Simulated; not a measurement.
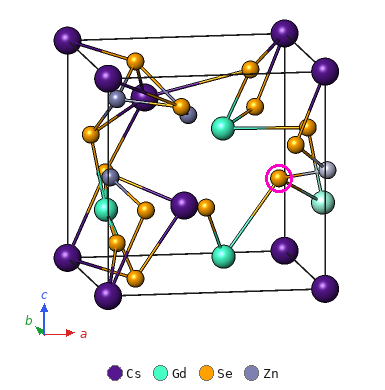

The image is a ball-and-stick drawing of a crystal, viewed slightly off an axis. The frame is the simulation cell; atoms at its boundary are shown with their periodic copies. The neighbours of the ringed atom that lie outside the box are added in fainter colours.

The composition is CsGdZnSe3.

Can this be described as an ordered crystal structure?

Answer. No. The atoms show no order inside the cell (space group P1); it is a periodic model of a disordered solid.

What element is marked by the ring, and how is it coordinated?

Answer. It is a selenium atom, bonded to two Gd and one Zn in a trigonal pyramidal arrangement.

Origin of the cell: a structure based on an entry of the Crystallography Open Database. Earlier steps of the study may have refined or changed the cell and positions. It was set up as input for a calculation with the program.

Timing: the PBE relaxation behind this (18 atoms in its input) lasted 63 s of wall time on 8 threads of Arm Neoverse V1, with a peak memory of 1.2 GiB. The host was shared, and the program was a development build.
